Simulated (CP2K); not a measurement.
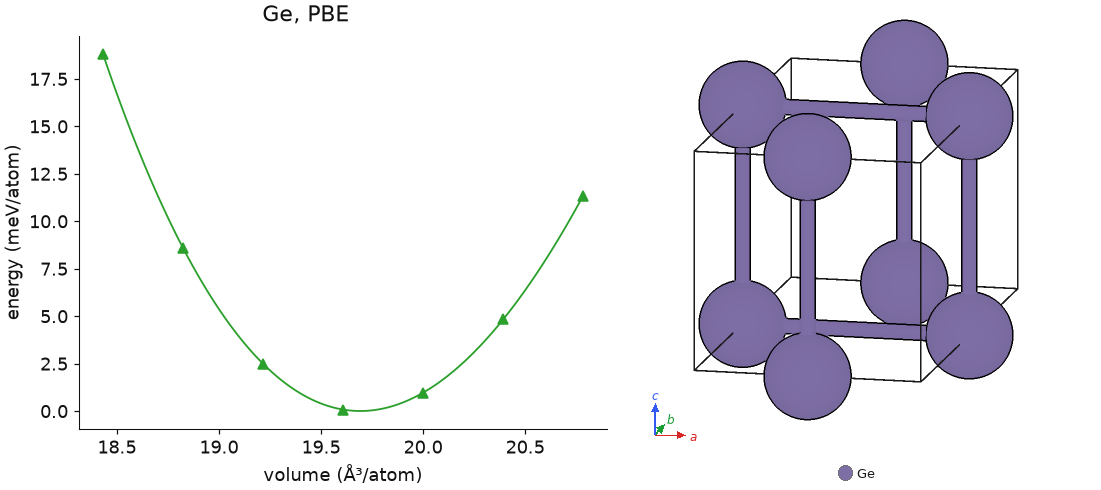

The figure shows the energy against volume for Ge, space group Cmmm (No. 65). The conventional cell is drawn beside the plot.

The given structure:
```
CELL_PARAMETERS angstrom
2.95207 0.00000 0.00000
-1.62959 2.46153 0.00000
0.00000 0.00000 2.69823
ATOMIC_POSITIONS crystal
Ge 0.50000 0.50000 0.00000
```

Computed with CP2K 2026.2: DFT in Gaussian orbitals with a plane-wave density, no spin polarisation; energies at scaled volumes of the given cell, shape and fractions fixed, counted from the fit's minimum, third-order Birch-Murnaghan fit. Level: PBE.

```json
{"setting": "k mesh", "value": "11×11×10"}
{"setting": "occupations", "value": "Fermi–Dirac"}
{"setting": "smearing width", "value": "0.05 eV"}
{"setting": "potentials", "value": "GTH PBE with UZH TZVP basis"}
{"setting": "density cutoff", "value": "6123 eV"}
{"setting": "program settings", "value": "ngrids 4, basis sets Ge TZVP-MOLOPT-PBE-GTH-q4, cutoff ry 450 Ry, rel cutoff ry 60 Ry"}
```

From this curve and the settings, what does the calculation give for the pressure at the same points?

The pressure falls from 5.08 GPa at volume 18.43 Å³/atom to −3.16 GPa at 20.78 Å³/atom, and changes sign near 19.70 Å³/atom.

```csv
volume (Å³/atom),pressure (GPa)
18.43,5.08
18.82,3.30
19.21,1.72
19.61,0.29
20.00,-0.99
20.39,-2.14
20.78,-3.16
```

Note: the atomic fractions, and in a volume scan the shape, are frozen while scaling, which makes layered, chain and framework solids too stiff.

The PBE equation of state behind this needed 2.1 min of wall time on one thread of Intel Xeon Platinum 8488C (Sapphire Rapids). The host was shared, so the time is rough.
